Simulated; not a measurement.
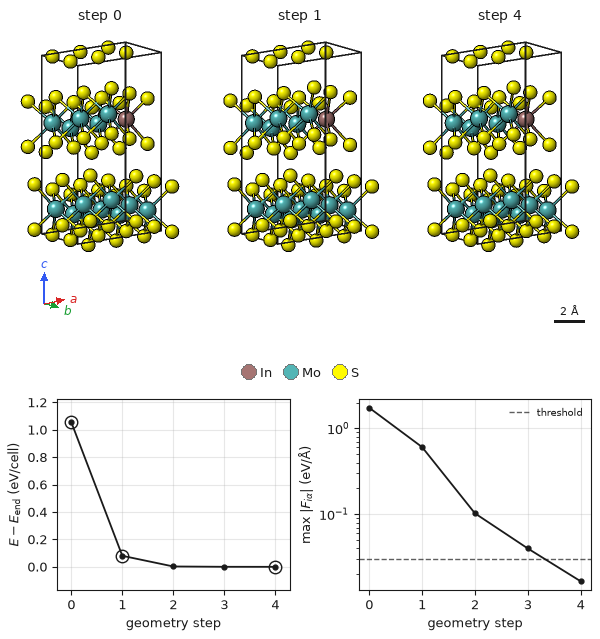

Frames of a relaxation of a defect cell of composition InMo$_{11}$S$_{24}$, marked on the history of the run. Style: ball-and-stick. Shown: the cell of the calculation (origin shifted), from a free direction.

The calculation used DFT, PBE, plane-wave PAW, default files, scalar-relativistic. Set-up: plane-wave cutoff 420 eV; k-point mesh 3 × 4 × 2; occupations fermi dirac; smearing width 0.01 eV; collinear spin; atoms relaxed in a fixed cell; force threshold 0.03 eV/Å; at most 40 steps.

Question: Describe the path.

Answer: The energy falls by 1.056 eV per cell of the calculation in 4 geometry steps. Largest force component: 1.7 eV/Å at the start, 0.017 eV/Å at the end. The largest moves, 0.19 Å, are those of S atoms. By element the largest moves are S 0.19 Å, Mo 0.09 Å, In 0.03 Å. The cell doesn't change. Some distances before and after: Mo–Mo 3.169 → 3.014 Å, In–S 2.408 → 2.558 Å, Mo–Mo 3.169 → 3.035 Å, Mo–Mo 3.169 → 3.071 Å. Bond angles that change, for instance: S–Mo–S 82.3° → 76.3°, S–Mo–S 81.1° → 85.7°, S–Mo–S 82.3° → 77.8°. From step 0 to 1: S atoms move most (0.20 Å), energy −0.975 eV per cell of the calculation. From step 1 to 4: In and Mo atoms move most (0.05 Å), energy −80.5 meV per cell of the calculation.

Limits of the set-up: the periodic images lie only 6.3 Å apart, so the values are limited by the cell's size.

The run behind this (36 atoms in its input) took 15 min on 4 threads of Arm Neoverse V2, with a peak memory of 4.7 GiB. Launch command: `dft run input.yaml --threads 4 --pin off --max-ram 10240MiB --backend cpu --events-out ev --progress --plain --runs-dir out`. The host was shared, and the program was a development build.
